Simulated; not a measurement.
Here is a crystal structure:

```cif
data_structure
_symmetry_space_group_name_H-M 'P 1'
_symmetry_Int_Tables_number 1
_cell_length_a 4.4276
_cell_length_b 4.6084
_cell_length_c 4.5180
_cell_angle_alpha 90.000
_cell_angle_beta 90.000
_cell_angle_gamma 90.000
_cell_volume 92.19
loop_
_atom_site_label
_atom_site_type_symbol
_atom_site_fract_x
_atom_site_fract_y
_atom_site_fract_z
_atom_site_occupancy
N1 N 0.50000 0.00000 0.00000 1
N2 N 0.00000 0.50000 0.00000 1
N3 N 0.00000 0.00000 0.50000 1
Hf1 Hf 0.00000 0.00000 0.00000 1
N4 N 0.50000 0.50000 0.50000 1
Hf2 Hf 0.50000 0.50000 0.00000 1
Hf3 Hf 0.50000 0.00000 0.50000 1
Hf4 Hf 0.00000 0.50000 0.50000 1
```

Work out the structure from the coordinates.

It has the composition HfN. Strictly the space group is Fmmm (No. 69, within 0.01 Å). It is a distorted form of a face-centred cubic structure, space group Fm-3m (No. 225) within 0.25 Å: rock salt (NaCl type). Counting shared atoms by their share gives 4 Hf, 4 N, or 8 atoms.

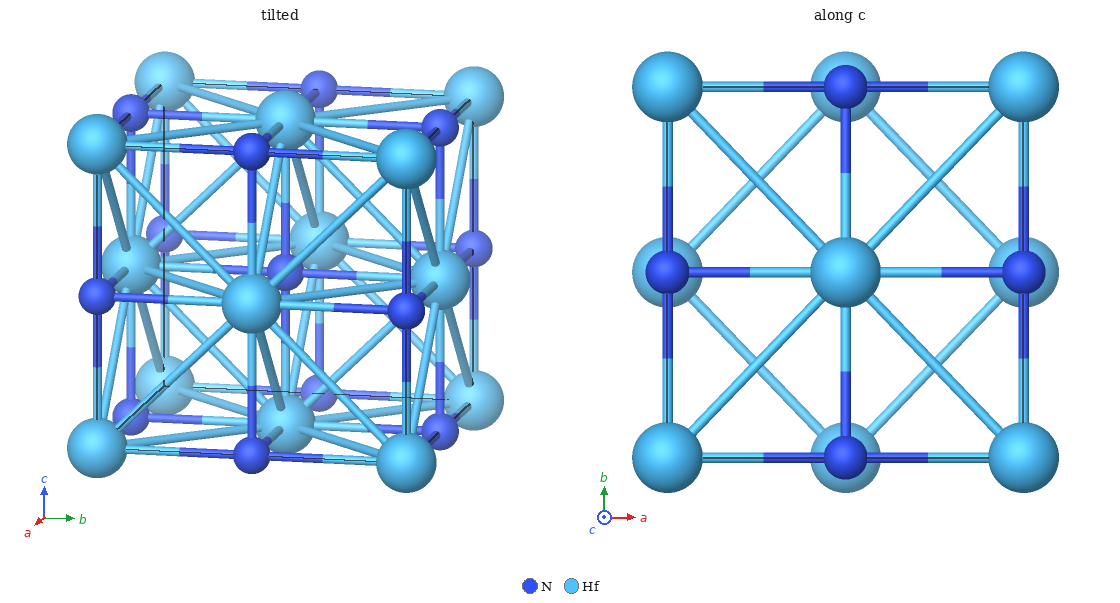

An orthographic ball-and-stick view of the structure, slightly off an axis and along the c axis. The drawn cell (a repeat of the simulation cell) is drawn as a box.

The cell started as a structure as deposited in the Crystallography Open Database. The cell was then strained or its atoms displaced on purpose. It went into a calculation with the program.

At this level of theory the cell isn't at rest (compressed, at 6 GPa), so its distances can differ from those at equilibrium, the more so the softer the solid.

Time and hardware: the PBE single point behind this (2 atoms in its input) took 29 s of wall time on one thread of AMD EPYC (Zen 3), with a peak memory of 0.62 GiB. Command: `dft run input.yaml --threads 1 --pin off --max-ram 2560MiB --backend cpu --events-out ev --progress --plain --runs-dir out`. The host was shared, and the program was a development build.
